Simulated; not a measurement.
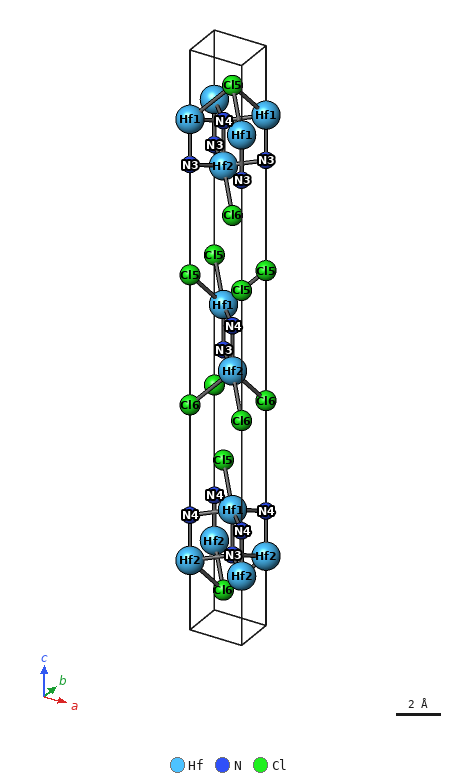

**Figure 1.** The structure as given in the input (ball-and-stick view of the cell 3 times as large as that of the calculation, set on its symmetry axes, seen slightly off an axis; atoms are numbered from 1 in the order of the input). An atom can appear more than once, as a periodic image. Near neighbours in the periodic cell (some may lie outside the picture): Hf has 3 Cl at 2.74 Å and 4 N at 2.11 to 2.16 Å; N has 4 Hf at 2.11 to 2.16 Å; Cl has 3 Hf at 2.74 Å.

**HfNCl: band-structure calculation**

- system: HfNCl (6 atoms in the cell)
- method: DFT, PBE, plane waves, PAW, no spin polarisation

The structure derives from a Materials Project entry. The geometry comes from this level: r2scan-rvv10 (a point of a series of strains). Figures and captions count atoms from 1; the log counts them from 0 in places.

Log:
```
basis.fft_grid_basis auto: the FFT boxes are laid along the combinations [[1, -1, 0], [0, 1, 0], [0, -1, 1]] of the cell's own vectors, 3.565, 9.452 and 3.565 Å long. The dense box has 24×64×24 points. Along the cell's own vectors, as sized, it would have 64×64×64, 7.11 times as many. Of the 12 symmetry operations that the crystal satisfies within crystal.symmetry.tolerance (time reversal apart; of a slab, those that keep its plane) the dense box along the cell's own vectors carries 12, and the one as laid loses 8 of those. basis.fft_grid_basis: typed keeps the cell's own vectors: state it where this run's energies or levels are differenced outside the engine with another run's, or held beside a run that keeps those vectors. Those combinations have planes normal to reciprocal vector 3, as the cell's own vectors have. Each planar average written beside output.write_density, output.write_potential has a row for each plane of the box: 24. The volumetric files lie along those combinations, not along the cell's own vectors: a cube or XSF file states them, and fields.json those of NumPy files.
scf.n_extra_bands = 5 over 38 filled bands (N_el = 76.0): the run solves 43 bands
Engine: dft, aarch64-unknown-linux-gnu
Pseudopotentials: kind: paw
Pseudopotential: Hf, paw, valence charge 26, recommended cutoff 420 eV (normal), Hf.paw
Pseudopotential: N, paw, valence charge 5, recommended cutoff 420 eV (normal), N.paw
Pseudopotential: Cl, paw, valence charge 7, recommended cutoff 420 eV (normal), Cl.paw
Functional definition: PBE
  parameter kappa = 0.804
  parameter beta = 0.06672455060314922
  exchange = pbe_x(kappa = kappa, mu = beta*pi^2/3)
  correlation = pbe_c(beta = beta)
Crystal: 6 atoms, lattice volume = 101.550 Å³
Basis set: ecut = 420 eV, 1957 PW (Γ), FFT grids on a1−a2, a2, −a2+a3, exchange–correlation on 48×128×48 points (8 copies of the dense FFT grid, shifted against one another)
Bands: 43, of which v1, the nominal top of the filled ones, is band 38 counted from 1 (37 counted from 0)
Symmetry: 12 space group operations
Space group: R-3m (ITA 166), of the structure as read, at distance tolerance 4.7e-5 Å
k-points: 65 of 512
Non-local potential: Hf, projectors of the file, l = 0: 3, l = 1: 2, l = 2: 2, l = 3: 3
Non-local potential: N, projectors of the file, l = 0: 2, l = 1: 2, l = 2: 1
Non-local potential: Cl, projectors of the file, l = 0: 2, l = 1: 2, l = 2: 2
PAW form: soft (Blöchl's): semilocal exchange-correlation on the pseudo side does not see the compensation charge
PAW one-centre angular grid: Hf, 590 points (default); XC on 64 Gauss nodes
PAW one-centre angular grid: N, 110 points (default); XC on 64 Gauss nodes
PAW one-centre angular grid: Cl, 110 points (default); XC on 64 Gauss nodes
Initial density: superposition of atomic densities (neutral atoms: chi_scale 0, normalization atom), corrected by the library's trained network
Initial wavefunctions: pseudopotential atomic-orbital guess
Functional: x = pbe(κ = 0.804, μ = 0.2195149727645171), c = pbe(β = 0.06672455060314922)
SCF iter   1: F=—  HF=-34380.598737 eV  |F-HF|=—  |Δ(HF+E_count)|=         —  Δρ=3.21e-3  dr2=2.43e-2  ethr=1.77e-3  ⟨swp⟩=7.0  Hψ=9832  notcnv=0
preconditioner: auto → Resta (q_TF=auto, 2.600 Å⁻¹)  ε∞=4.7  [insulator: Δε(μ)=2.273 eV  Ē_g=16.153 eV  σ=0.020 eV  W_gap=1.00  n_scr=36 (ndim 8)  ℏωp=31.3 eV  f_vac=0.120  D(μ)=0.00/eV (n_scr^D=0)  ε∞_Penn≈4.7]
SCF iter   2: F=—  HF=-34380.594769 eV  |F-HF|=—  |Δ(HF+E_count)|=   3.97e-3  Δρ=1.63e-3  dr2=4.12e-3  ethr=3.20e-5  ⟨swp⟩=2.2  Hψ=5429  notcnv=0  defer=65
SCF iter   3: F=—  HF=-34380.594748 eV  |F-HF|=—  |Δ(HF+E_count)|=   2.17e-5  Δρ=7.11e-4  dr2=7.71e-4  ethr=5.42e-6  ⟨swp⟩=2.0  Hψ=3806  notcnv=0  defer=65
SCF iter   4: F=—  HF=-34380.594794 eV  |F-HF|=—  |Δ(HF+E_count)|=   4.64e-5  Δρ=2.53e-4  dr2=6.85e-5  ethr=1.01e-6  ⟨swp⟩=2.0  Hψ=4572  notcnv=0  defer=65
SCF iter   5: F=—  HF=-34380.594850 eV  |F-HF|=—  |Δ(HF+E_count)|=   5.58e-5  Δρ=1.07e-4  dr2=1.02e-5  ethr=9.02e-8  ⟨swp⟩=2.0  Hψ=5201  notcnv=0  defer=65
SCF iter   6: F=—  HF=-34380.594850 eV  |F-HF|=—  |Δ(HF+E_count)|=   2.48e-8  Δρ=3.94e-5  dr2=1.45e-6  ethr=1.34e-8  ⟨swp⟩=2.0  Hψ=5200  notcnv=0  defer=65
SCF iter   7: F=—  HF=-34380.594852 eV  |F-HF|=—  |Δ(HF+E_count)|=   1.86e-6  Δρ=1.52e-5  dr2=2.65e-7  ethr=1.91e-9  ⟨swp⟩=2.0  Hψ=4593  notcnv=0  defer=65
SCF iter   8: F=-34380.594852 eV  HF=-34380.594852 eV  |F-HF|=5.57e-8  |Δ(HF+E_count)|=   6.50e-7  Δρ=4.09e-6  dr2=2.61e-8  ethr=1.32e-10  ⟨swp⟩=14.6  Hψ=21955  notcnv=0
SCF 1 converged in 8 iterations: F = -34380.594852 eV  dr2 = 2.61e-8
  greatest PAW one-centre occupation: 0.999 electrons in one spin orbital (limit 2), on the Hf atom at site 1 (counted from 0), in its partial waves of l = 0
NSCF: frozen V_eff on 9 k-points
SCF converged after 8 iterations
Free energy (F): -34380.594852 eV
Harris-Foulkes:  -34380.594852 eV  (|F-HF|=5.57e-8)
Internal energy: -34380.594852 eV  (E = F + TS)
E sigma→0 (E₀):  -34380.594852 eV
Fermi energy:    12.040754 eV
--- Per-component energies (eV) ---
  E_band       = -259.997581
  E_kinetic    = 1431.650073
  E_local      = -19710.742605  (includes V_loc(G=0)·N_el)
  E_nonlocal   = -2338.015117
  E_hartree    = 9236.361008
  E_xc         = -936.253008
  E_vxc        = -931.637516  (∫ρ·V_xc dr)
  E_paw        = -15427.837443  (= ΣΔE_a)
  E_vpaw       = 2816.029754  (= ΣTr[D̂ρ^β])
  E_aug_tail   = 0.000375  (compensation charges beyond the density's cutoff)
  E_ewald      = -6635.758136
  E_smearing   = -0.000000  (= −TS)
  E_closure    = 0.000000  (closes the sum)
  Σ components = -34380.594852   (vs F -34380.594852, Δ=0.00e0)
--- Forces (eV/Å), atoms counted from 1 ---
  atom   1  Hf     0.00000000     0.00000000     0.11308580
  atom   2  Hf     0.00000000    -0.00000000    -0.11308580
  atom   3  N      0.00000000    -0.00000000    -0.05964786
  atom   4  N      0.00000000     0.00000000     0.05964786
  atom   5  Cl     0.00000000     0.00000000     0.06891772
  atom   6  Cl     0.00000000    -0.00000000    -0.06891772
  max |Σ_I F_I| component: 1.39e-17 eV/Å
--- Stress (GPa, compression-positive) ---
        3.773791       0.000000       0.000000
        0.000000       3.773791      -0.000000
        0.000000      -0.000000       3.463524
  P = ⅓ Tr σ = 3.6704 GPa (36.704 kbar)
--- Band table (eV; the first three rows and the last of 65) ---
  k-point 0: bands = ["-50.1949", "-50.1749", "-19.1560", "-18.8372", "-18.8372", "-18.8131", "-18.7735", "-18.7735", "-4.4619", "-4.0464", "-2.7976", "-2.1720", "-0.1186", "-0.1186", "-0.1148", "-0.1096", "-0.1096", "-0.0851", "-0.0848", "-0.0848", "-0.0746", "-0.0746", "-0.0490", "-0.0473", "-0.0013", "0.1786", "6.4777", "6.8107", "6.8107", "7.4282", "7.4282", "7.6612", "8.1367", "9.4162", "9.4162", "9.4459", "9.4459", "10.9220", "14.2497", "14.2497", "14.7403", "15.3992", "15.3992"]
  k-point 1: bands = ["-50.1927", "-50.1741", "-19.1475", "-18.9029", "-18.8497", "-18.8131", "-18.7970", "-18.7809", "-4.3255", "-3.9645", "-2.7302", "-2.1086", "-0.1202", "-0.1172", "-0.1167", "-0.1072", "-0.1029", "-0.0870", "-0.0857", "-0.0842", "-0.0775", "-0.0753", "-0.0542", "-0.0519", "0.0010", "0.1733", "6.4397", "6.5158", "6.9433", "7.1622", "7.6607", "7.8351", "8.4873", "8.8945", "9.1555", "9.1969", "9.4711", "10.7445", "14.3670", "14.3833", "14.8425", "15.5184", "15.8987"]
  k-point 2: bands = ["-50.1874", "-50.1725", "-19.1384", "-19.0211", "-18.8891", "-18.8790", "-18.8022", "-18.7995", "-4.0163", "-3.7796", "-2.5311", "-1.9460", "-0.1216", "-0.1143", "-0.1138", "-0.1021", "-0.0947", "-0.0892", "-0.0885", "-0.0839", "-0.0824", "-0.0777", "-0.0658", "-0.0603", "0.0018", "0.1447", "6.1147", "6.4207", "7.0386", "7.2778", "7.4077", "8.0044", "8.1955", "8.7699", "8.8706", "9.1745", "9.4487", "10.3367", "14.6234", "14.6320", "15.2831", "15.7750", "16.5585"]
  k-point 64: bands = ["-50.1949", "-50.1749", "-19.1560", "-18.8372", "-18.8372", "-18.8131", "-18.7735", "-18.7735", "-4.3341", "-4.2198", "-2.7234", "-2.1947", "-0.1186", "-0.1186", "-0.1150", "-0.1096", "-0.1096", "-0.0848", "-0.0848", "-0.0848", "-0.0746", "-0.0746", "-0.0490", "-0.0473", "0.0024", "0.1711", "6.8164", "6.8164", "6.8265", "6.8367", "7.4180", "7.4180", "8.8563", "9.3738", "9.3738", "9.4987", "9.4987", "10.5972", "14.2505", "14.2505", "14.7129", "15.3588", "15.3588"]
```

File rho_z.tsv:
```
# z_ang	rho[e/angstrom^3]
# format = dft-planar-average/11
# lattice	1.782586971	1.029177067	9.225467980
# lattice	-1.782586971	1.029177067	9.225467980
# lattice	0.000000000	-2.058354135	9.225467980
# sites	6
# site	72	0.000000000	0.000000000	24.365896701
# site	72	0.000000000	0.000000000	3.310507240
# site	7	0.000000000	0.000000000	22.208536959
# site	7	0.000000000	0.000000000	5.467866983
# site	17	0.000000000	0.000000000	16.942951902
# site	17	0.000000000	0.000000000	10.733452039
0.000000	1.087024e0
0.393846	1.105547e0
0.787692	1.137656e0
1.181538	1.133151e0
1.575384	1.057539e0
1.969230	9.167804e-1
2.363076	7.463908e-1
2.756922	5.860805e-1
3.150769	4.637137e-1
3.544615	3.907747e-1
3.938461	3.617606e-1
4.332307	3.580590e-1
4.726153	3.596415e-1
5.119999	3.580590e-1
5.513845	3.617606e-1
5.907691	3.907747e-1
6.301537	4.637137e-1
6.695383	5.860805e-1
7.089229	7.463908e-1
7.483075	9.167804e-1
7.876921	1.057539e0
8.270767	1.133151e0
8.664613	1.137656e0
9.058460	1.105547e0
```

File v_z.tsv:
```
# z_ang	v_es[eV]	v_tot[eV]
# format = dft-planar-average/11
# xc	pbe
# density_cutoff_ev	1680
# datasets	Hf=:simpson_from_first_knot:soft	N=:simpson_from_first_knot:soft	Cl=:simpson_from_first_knot:soft
# lattice	1.782586971	1.029177067	9.225467980
# lattice	-1.782586971	1.029177067	9.225467980
# lattice	0.000000000	-2.058354135	9.225467980
# sites	6
# site	72	0.000000000	0.000000000	24.365896701
# site	72	0.000000000	0.000000000	3.310507240
# site	7	0.000000000	0.000000000	22.208536959
# site	7	0.000000000	0.000000000	5.467866983
# site	17	0.000000000	0.000000000	16.942951902
# site	17	0.000000000	0.000000000	10.733452039
0.000000	6.489032e0	-4.066186e0
0.393846	6.444047e0	-4.133305e0
0.787692	6.356499e0	-4.268258e0
1.181538	6.274184e0	-4.380113e0
1.575384	6.176342e0	-4.445116e0
1.969230	6.139967e0	-4.402170e0
2.363076	6.322806e0	-4.126917e0
2.756922	6.805206e0	-3.544393e0
3.150769	7.481474e0	-2.762068e0
3.544615	8.097207e0	-2.017092e0
3.938461	8.472579e0	-1.538449e0
4.332307	8.590284e0	-1.385029e0
4.726153	8.592467e0	-1.377289e0
5.119999	8.590284e0	-1.385029e0
5.513845	8.472579e0	-1.538449e0
5.907691	8.097207e0	-2.017092e0
6.301537	7.481474e0	-2.762068e0
6.695383	6.805206e0	-3.544393e0
7.089229	6.322806e0	-4.126917e0
7.483075	6.139967e0	-4.402170e0
7.876921	6.176342e0	-4.445116e0
8.270767	6.274184e0	-4.380113e0
8.664613	6.356499e0	-4.268258e0
9.058460	6.444047e0	-4.133305e0
```

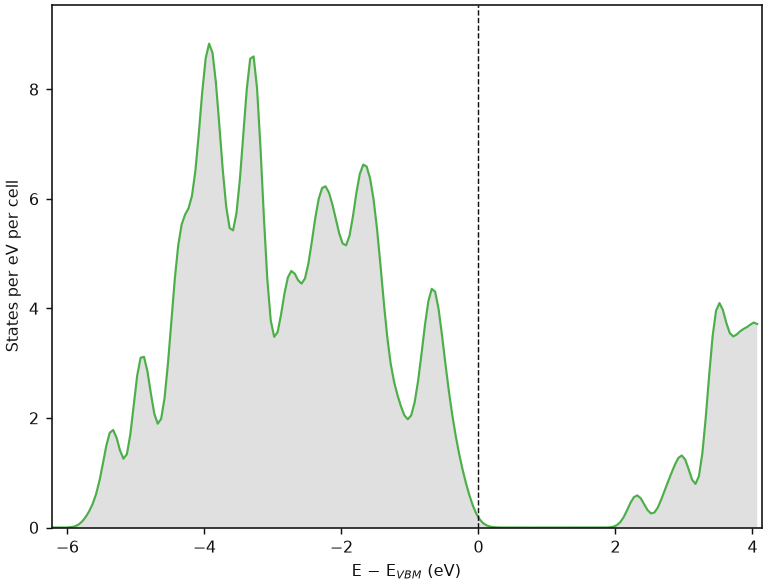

**Figure 2.** Density of states (the curve is built from the levels of the k mesh with Gaussians 0.3 eV wide, which also blur the band edges), with energies from the valence-band top. There is a gap of 2.30 eV on the k-point mesh. Small ripples come from the finite k-point mesh.

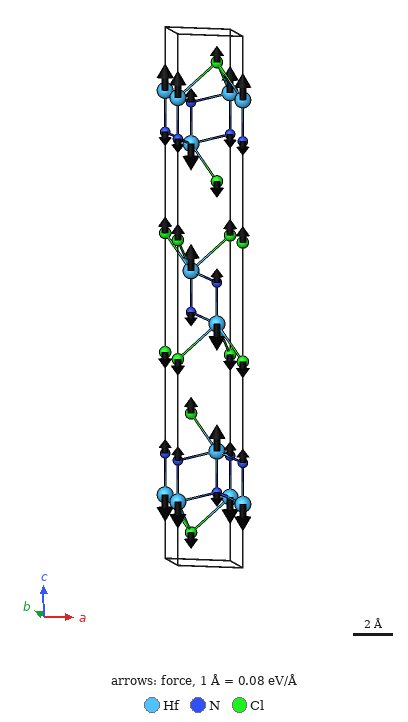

**Figure 3.** Forces on the atoms as black arrows (ball-and-stick view of the cell 3 times as large as that of the calculation, set on its symmetry axes, seen slightly off an axis). The largest act on Hf1, Hf2 (0.11 eV/Å); Cl5, Cl6 (0.07 eV/Å); N3, N4 (0.06 eV/Å). Atoms are counted from 1 in the order of the input and aren't labelled in the picture. The geometry is not a stationary point of this energy.

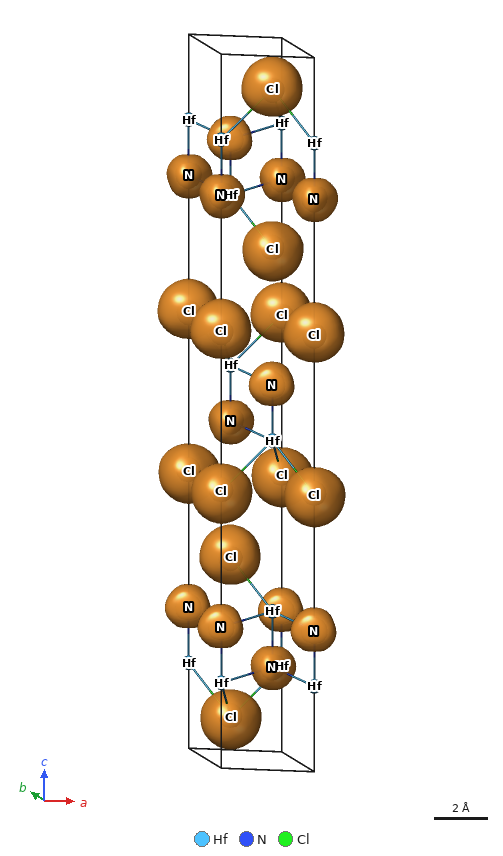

**Figure 4.** Isosurface of the ELF at 0.75 (orange), seen slightly off an axis. Core shells and regions of very low density are left out. Sticks mark near contacts. The outline is the cell set on symmetry axes. Values along some short contacts: Hf–N (2.11 Å): the ELF is about 0.25 at the midpoint. Hf–Cl (2.74 Å): the ELF is about 0.25 at the midpoint, which marks ionic bonding with no shared pair. The fields are those of the smooth PAW valence density.

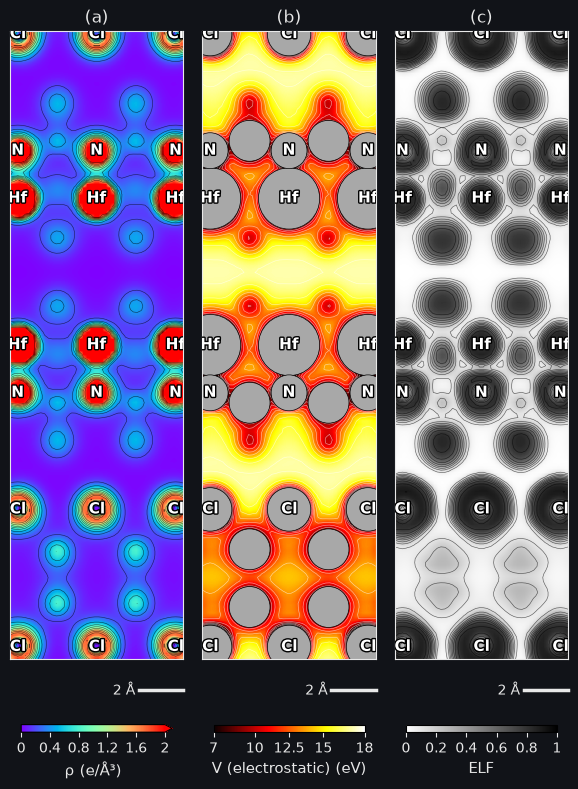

**Figure 5.** (a) valence electron density; (b) electrostatic potential (local pseudopotential plus Hartree) felt by an electron; (c) electron localisation function on the (100) plane of the conventional cell. Grey discs, where drawn, cover atomic cores. The section cuts through Hf, N and Cl sites. Hf–N (2.16 Å): the density is about 0.72 e/Å³ at the midpoint; the ELF is about 0.25 at the midpoint. Away from the nuclei the density in this plane falls to 0.006 e/Å³ at its lowest. The strong features right at Hf lie inside the PAW spheres (semicore, d or f shells) and say nothing about bonding. Outside the cores the potential energy rises away from the atoms and is highest about 2.4 Å from the nearest atoms; outside the discs it spans about 9 eV, and its zero is arbitrary.

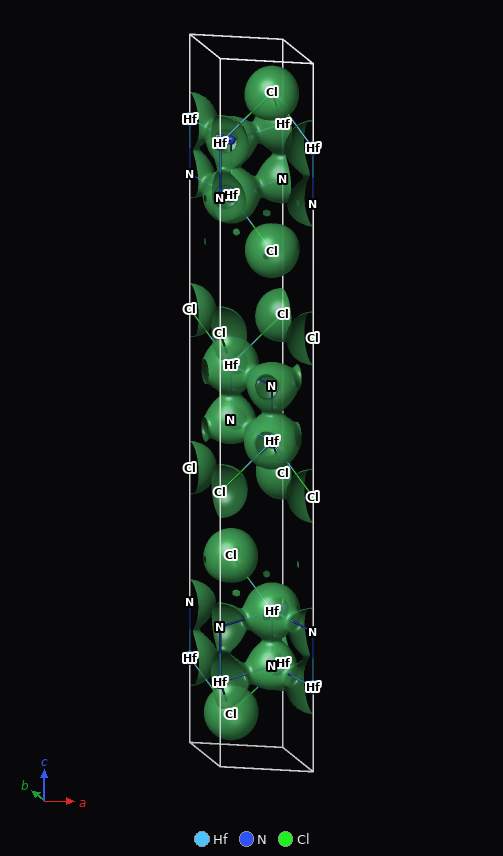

**Figure 6.** Isosurface of the valence pseudo-density at 0.5 e/Å³ (green), seen slightly off an axis. Sticks mark near contacts. The outline is the cell set on symmetry axes. At this value the density is joined into sheets; it holds about 85 % of the electrons treated as valence (semicore included). It is pinched off along the Hf–Cl (2.74 Å) contacts. On the grid the lowest density along these lines, outside the cores, is 0.75 e/Å³ (Hf–N, 2.11 Å), 0.26 e/Å³ (Hf–Cl, 2.74 Å) and 0.68 e/Å³ (Hf–N, 2.16 Å).

The run was set up as follows.

Input:
```yaml
crystal:
  lattice:
    - [1.7825869707, 1.0291770674, 9.2254679804]
    - [-1.7825869707, 1.0291770674, 9.2254679804]
    - [0.0, -2.0583541347, 9.2254679804]
  atoms:
    - { symbol: Hf, position: [0.8803852102, 0.8803852102, 0.8803852102] }
    - { symbol: Hf, position: [0.1196147898, 0.1196147898, 0.1196147898] }
    - { symbol: "N", position: [0.8024357863, 0.8024357863, 0.8024357863] }
    - { symbol: "N", position: [0.1975642137, 0.1975642137, 0.1975642137] }
    - { symbol: Cl, position: [0.6121803952, 0.6121803952, 0.6121803952] }
    - { symbol: Cl, position: [0.3878196048, 0.3878196048, 0.3878196048] }
kpoints:
  mp_grid: { grid: [8, 8, 8] }
  band_path:
    path:
      - [0.0, 0.0, 0.0]
      - [0.5, 0.5, 0.5]
      - [0.8250365045, 0.1749634955, 0.5]
      - [0.5, -0.1749634955, 0.1749634955]
      - [0.5, 0.0, 0.0]
      - [0.3374817477, -0.3374817477, 0.0]
      - [0.6625182523, 0.0, 0.3374817477]
      - [0.5, 0.0, 0.5]
      - [-0.023438, 0.304688, -0.354167]
    npoints: 1
hamiltonian:
  xc: pbe
scf:
  occupations: { method: fermi_dirac, width: 0.02 }
  n_extra_bands: 5
output:
  forces: true
  stress: true
  eigenvalues: true
  write_density: true
  write_potential: true
  elf: true
  volumetric_format: npy
```

Command:
```bash
dft run input.yaml --threads 4 --pin off --max-ram 4608MiB --backend cpu --events-out ev --progress --plain --runs-dir out
```

Summary:

- outcome: converged
- space group (tolerance 0.01 Å): R-3m (166)
- electrons treated: 76
- free energy: −34380.5949 eV
- Fermi energy: 12.041 eV
- gap on the k-point mesh: 2.30 eV
- pressure: 3.67 GPa
- largest force (length of the vector): 0.113 eV/Å
- hardware: 4 threads of Arm Neoverse N1, 60 GiB of memory available, shared host
- wall time: 12 s (CPU time 44 s)
- peak memory: 0.55 GiB

Spin–orbit coupling is left out, which matters for Hf.
